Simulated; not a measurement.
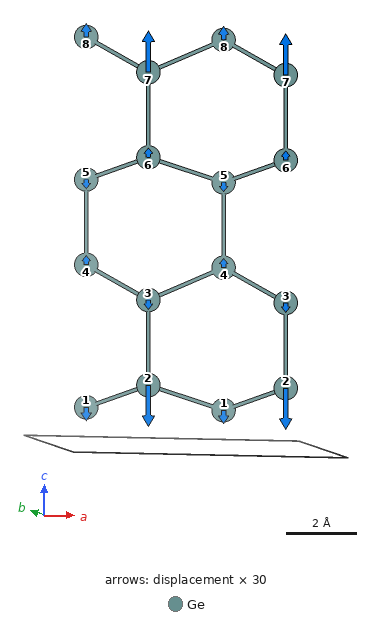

This is a relaxation of a slab of composition Ge (cut from the P6_3/mmc phase). The starting structure is drawn; blue arrows show the displacements, magnified 30 times.

Style: ball-and-stick. Shown: the 2 × 1 repeat of the cell, outlined in the plane, without the vacuum, slightly off an axis.

Case: (0 0 1) slab, atoms relaxed. The slab is the (0 0 1) face of Ge.

These are results of DFT PBEsol, scalar-relativistic, plane waves, PAW, not measurements. Set-up: plane-wave cutoff 420 eV; k-point mesh 9 × 9 × 1; occupations gaussian; smearing width 0.1 eV; no spin polarisation; dipole correction; atoms relaxed in a fixed cell; force threshold 0.02 eV/Å; at most 60 steps.

> Describe the change and its energy.

Over 2 geometry steps the energy falls by 10.2 meV per cell of the calculation. Largest force component: 0.24 eV/Å at the start, 0.019 eV/Å at the end. The largest moves relative to the structure's centre, 0.041 Å, are those of Ge2 and Ge7. Ge7 goes along the normal (+c). The cell stays as it was. Among the contacts that change: Ge2–Ge3 2.468 → 2.499 Å, Ge4–Ge5 2.468 → 2.449 Å, Ge1–Ge2 2.452 → 2.443 Å, Ge3–Ge4 2.452 → 2.459 Å. Cost: 2.6 min on 1 thread of Intel(R) Xeon(R) Processor @ 2.50GHz (Skylake/Cascade Lake) (shared host), peak memory 0.63 GiB.
